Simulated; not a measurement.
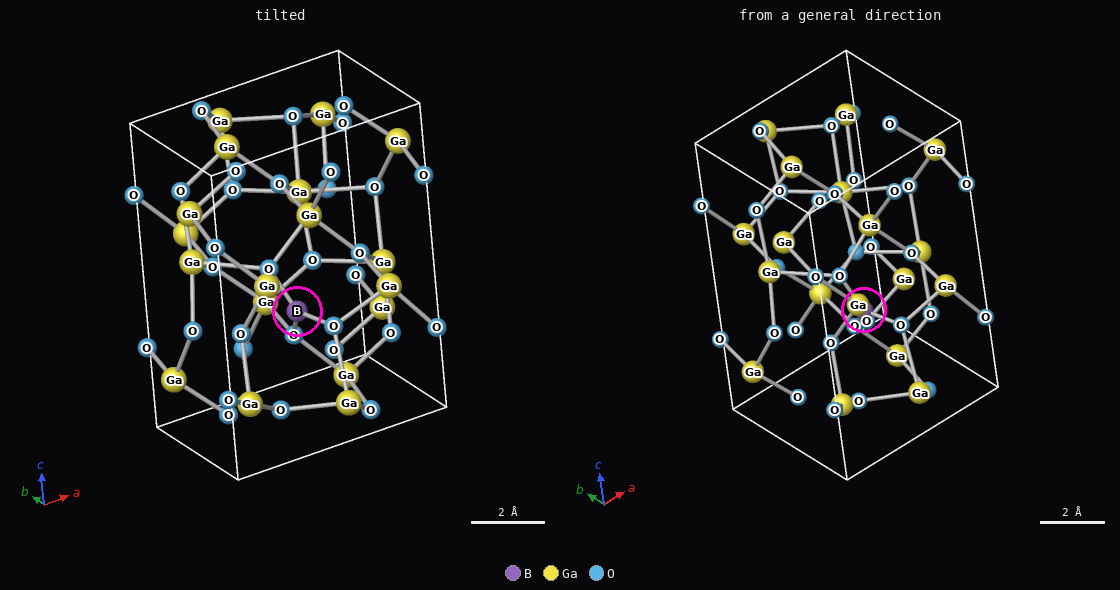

Crystal structure, ball-and-stick style, seen slightly off an axis and from a general direction. The edges of the supercell are marked. The host is Ga2O3, in a cell of 40 sites, and the cell is neutral. A ring marks the defect's site.

Question: What kind of defect was put in?

Answer: Boron on a gallium site (a substitutional impurity). It is bonded to three O in a trigonal planar arrangement at about 1.4 Å.

The atoms were relaxed in the host's cell with the program, DFT PBEsol, scalar-relativistic, plane waves, PAW.

Cost: the PBEsol relaxation behind this (40 atoms in its input) needed 3.7 min of wall time on 8 threads of Arm Neoverse N1, with a peak memory of 2 GiB. The machine was shared, and the program was a development build.
